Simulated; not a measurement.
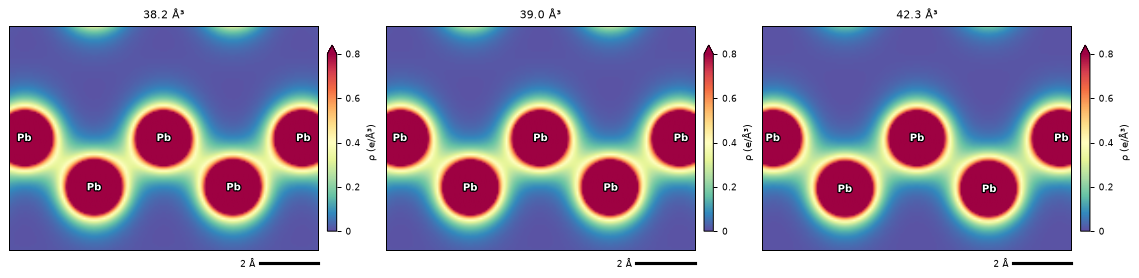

Pb. The valence charge density (pseudo) of cells scaled evenly to different volumes (given per atom above each panel), on the (101̄) plane of each (indices in the axes of the cell below), at one length scale and on one colour scale.

A structure from a database of computed crystals, not necessarily the ambient phase.

The calculation used Kohn-Sham DFT of a periodic cell, PBE0, built-in PAW.

In a PAW calculation such maps are meaningful between the atoms, not at the nuclei.

The largest cell:

```cif
data_structure
_symmetry_space_group_name_H-M 'P 1'
_symmetry_Int_Tables_number 1
_cell_length_a 4.9275
_cell_length_b 4.9275
_cell_length_c 4.9275
_cell_angle_alpha 60.000
_cell_angle_beta 60.000
_cell_angle_gamma 60.000
_cell_volume 84.60
loop_
_atom_site_label
_atom_site_type_symbol
_atom_site_fract_x
_atom_site_fract_y
_atom_site_fract_z
_atom_site_occupancy
Pb1 Pb 0.25000 0.25000 0.25000 1
Pb2 Pb 0.00000 0.00000 0.00000 1
```

| volume (Å³/atom) | Pb–Pb contact in the plane (Å) | ρ at its midpoint (e/Å³) | pressure (GPa) | 
| --- | --- | --- | --- |
| 38.23 | 2.917 | 0.334 | 3.7 | 
| 39.05 | 2.938 | 0.324 | 2.8 | 
| 41.49 | 2.998 | ? | ? | 
| 42.30 | 3.017 | 0.289 | −0.1 | 

### Estimate the missing row, and compare with the calculation.

Over the known rows ln ρ falls by 1.45 per Å of Pb–Pb distance (a least-squares line), which gives 0.297 e/Å³ at 2.998 Å; the calculation gives 0.297 e/Å³. For the pressure, a straight line in volume between the neighbouring rows gives 0.6 GPa; the calculation gives 0.5.

Time and hardware: 4 timed runs behind this (PBE0 single point; inputs of 2 atoms) took 58 s to 2.1 min of wall time each, on 2 threads of Intel Xeon at 2.5 GHz (Skylake/Cascade Lake). Launch command: `dft run input.yaml --threads 2 --pin off --max-ram 5632MiB --backend cpu --events-out ev --progress --plain --runs-dir out`. The hosts were shared with other jobs. The program was a development build.
